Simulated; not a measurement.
Given this structure:

```xyz
28
Lattice="8.8231 0.0000 0.0000 0.0000 8.8231 0.0000 0.0000 0.0000 8.7856" Properties=species:S:1:pos:R:3 pbc="T T T"
Sr    4.4115    4.4115    4.3928
Sr    0.0000    4.4115    2.1964
La    2.2058    5.5536    7.6874
La    7.6810    6.6173    5.4910
La    2.2058    7.6810    3.2946
La    5.5536    6.6173    1.0982
S     5.9529    3.7552    1.6892
S     5.0679    7.2818    3.8856
S     8.1667    7.2818    2.7036
S     7.2818    3.7552    4.9000
S     7.2818    0.6563    6.0820
S     5.0679    5.9529    7.0964
S     5.9529    0.6563    0.5072
S     8.1667    5.9529    8.2784
Sr    0.0000    0.0000    0.0000
Sr    4.4115    0.0000    6.5892
La    6.6173    1.1421    3.2946
La    3.2695    2.2058    1.0982
La    6.6173    3.2695    7.6874
La    1.1421    2.2058    5.4910
S     1.5413    8.1667    6.0820
S     0.6563    2.8702    8.2784
S     3.7552    2.8702    7.0964
S     2.8702    8.1667    0.5072
S     2.8702    5.0679    1.6892
S     0.6563    1.5413    2.7036
S     1.5413    5.0679    4.9000
S     3.7552    1.5413    3.8856
```

### What crystal do these data define?

Composition: SrLa2S4. The atoms follow space group I-42d (No. 122); the Bravais lattice is body-centred tetragonal. Atoms per cell: 28 (4 Sr, 8 La, 16 S). Sr is linked to eight S at 2.99 to 3.18 Å. La bonds to eight S at 2.91 to 3.15 Å. The coordination shell of S holds four La and two Sr in a distorted octahedral arrangement (2.91 to 3.15 Å to La, 2.99 to 3.18 Å to Sr). The bonds build a three-dimensional framework.

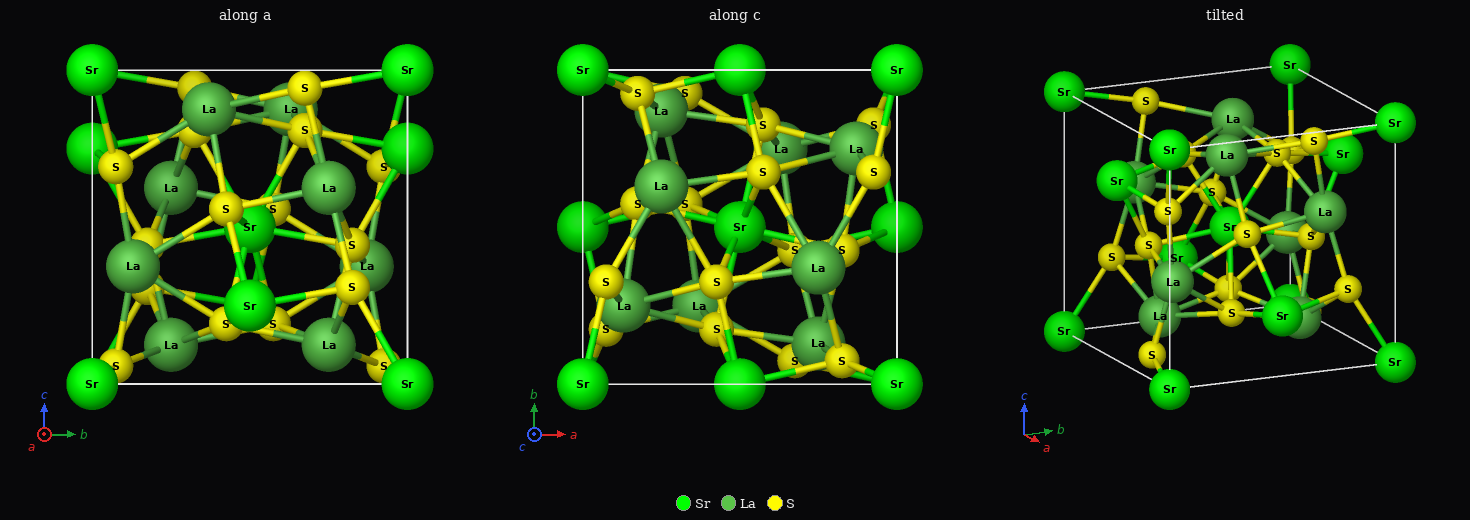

Crystal structure, ball-and-stick style, seen along the a axis, along the c axis and slightly off an axis. Lines trace the edges of the conventional unit cell.

The starting point was a structure listed in the Materials Project. Earlier steps of the study may have refined or changed the cell and positions. It was set up as input for a calculation with the program.

Run time: the run behind this (14 atoms in its input) was stopped at its time limit after 5.5 min of wall time on one thread of Arm Neoverse V1. The command was `dft run input.yaml --threads 1 --pin off --max-ram 2560MiB --backend cpu --events-out ev --progress --plain --runs-dir out`. The host was shared, so the time is rough. The program was a development build.
